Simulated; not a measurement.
Input

```
crystal:
  lattice:
    - [3.4333277683, 0.0, 0.0]
    - [-1.7166638842, 2.9733490669, 0.0]
    - [0.0, 0.0, 6.39995]
  atoms:
    - { symbol: Ta, position: [0.0, 0.0, 0.010597] }
    - { symbol: Se, position: [0.66666667, 0.33333333, 0.743908] }
    - { symbol: S, position: [0.33333333, 0.66666667, 0.245495] }
basis:
  ecutwfc: 420
  fft_grid_basis: typed
kpoints:
  mp_grid: { grid: [9, 9, 6] }
hamiltonian:
  xc: pbe
  pseudopotentials: { kind: paw }
scf:
  occupations: { method: gaussian, width: 0.05 }
  n_extra_bands: 6
output:
  forces: true
  stress: false
  eigenvalues: true
  bader: false
  write_density: false
  volumetric_format: npy
  band_densities:
    - { e_range: [-0.25, 0.25] }
    - { e_range: [-1.2, 0.0] }
    - { e_range: [0.0, 1.2] }
    - { e_range: [-6.51, -4.33] }
    - { e_range: [-4.33, -2.16] }
    - { e_range: [-6.52, 2.8] }
    - { e_range: [-14.69, -12.56] }
  dos:
    e_range: [-30, 8]
    de: 0.02
    method: { smearing: { sigma: 0.03, scheme: gaussian } }
    projected: { site_lists: { S: [S], Se: [Se], Ta: [Ta] } }
checkpoint:
  read: start.run
  write: ck
  compress: false
  write_wavefunctions: false
  write_every: 100000
```

Run with:

```sh
dft run input.yaml --threads 1 --pin off --max-ram 2560MiB --backend cpu --events-out ev --progress --plain --runs-dir out
```

The picture shows the conventional cell (a = 3.43 Å, b = 3.43 Å, c = 6.40 Å, α = 90.00°, β = 90.00°, γ = 120.00°).

Space group P3m1. Spin-orbit coupling, left out here, splits and shifts the levels of such heavy elements, by tenths of an eV up to several eV. The cell comes from a database of computed structures, not from a measurement.

The calculation used an electronic-structure code, DFT PBE, scalar-relativistic, plane waves, PAW.

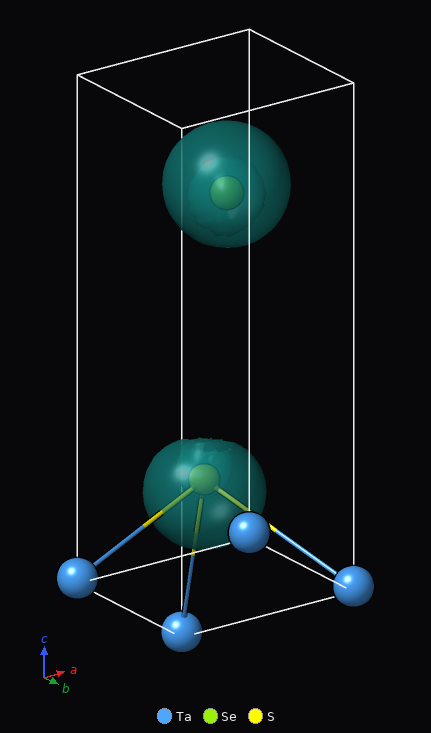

TaSeS. Density of the Kohn–Sham states from −14.7 to −12.6 eV about the Fermi level (a separate group of bands (semicore or deep states)), scaled to one electron a cell: teal surface at 0.08 1/Å³, in the conventional cell seen at an oblique angle.

Core electrons are frozen (PAW), so the fields are smoothed inside the atomic spheres.

Question: Which atoms and orbitals make up these states?

Answer: Löwdin projections on the PAW files' atomic orbitals give Se 4s (40 %), S 3s (40 %) and Ta 5d (10 %). In space (atomic cells sized by Bader volumes) the density divides as Se about 50 %, S about 45 % and Ta little. The group holds 4 electrons when full, in the cell of the calculation (3 atoms).

Run time: 15 s on 1 thread of Arm Neoverse N1, on a shared host, peak memory 0.4 GiB.
